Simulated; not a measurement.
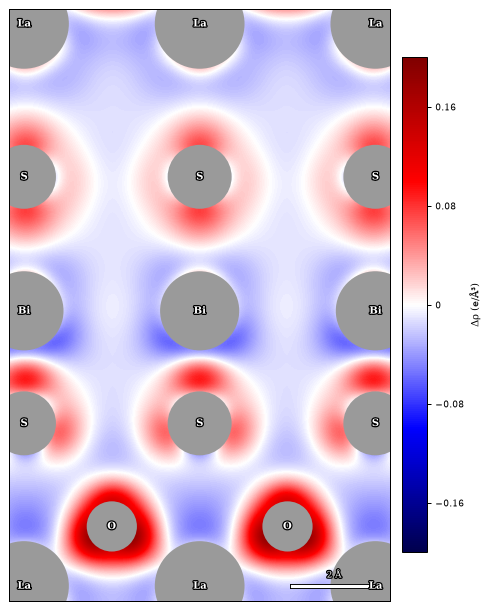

La₂Bi₂S₄OF. Density of the crystal less the sum of free-atom densities: a map on the (010) plane of the conventional cell, with grey discs over the atomic cores. Cores are masked to 1.0 Å (La), 0.9 Å (Bi), 0.7 Å (S), 0.6 Å (O) and 0.6 Å (F).

Space group P-4m2. The cell comes from a database of computed structures, not from a measurement.

These are results of DFT PBE, scalar-relativistic, plane waves, PAW, not measurements.

In a PAW calculation such maps are meaningful between the atoms, not at the nuclei.

> Where does charge go when the atoms form this crystal?

La–O (2.48 Å): Δρ is +0.04 e/Å³ at the midpoint (close to a masked core, so read it with care).
- F–La (2.48 Å): Δρ is about zero at the midpoint (close to a masked core, so read it with care) (this contact isn't in the plane drawn).
- Bi–S (2.63 Å): Δρ is +0.05 e/Å³ at the midpoint.
- La–S (3.08 Å): Δρ is +0.02 e/Å³ at the midpoint (this contact isn't in the plane drawn).
- Over the whole cell, outside the masked cores, the largest gain lies at the edge of the masked core of O, and the largest loss, 0.06 e/Å³, lies 1.0 Å from a bismuth nucleus.
- In all about 0.23 e an atom is rearranged against the free atoms.
- Bader charges: La +2.04, Bi +1.07, S −1.13 to −0.94, O −1.29 and F −0.80 e.

> Metal or insulator at this level?

It is a metal at this level of theory.

Cost of the run: 68 s on 2 threads of Arm Neoverse N1 (shared host), peak memory 0.57 GiB.
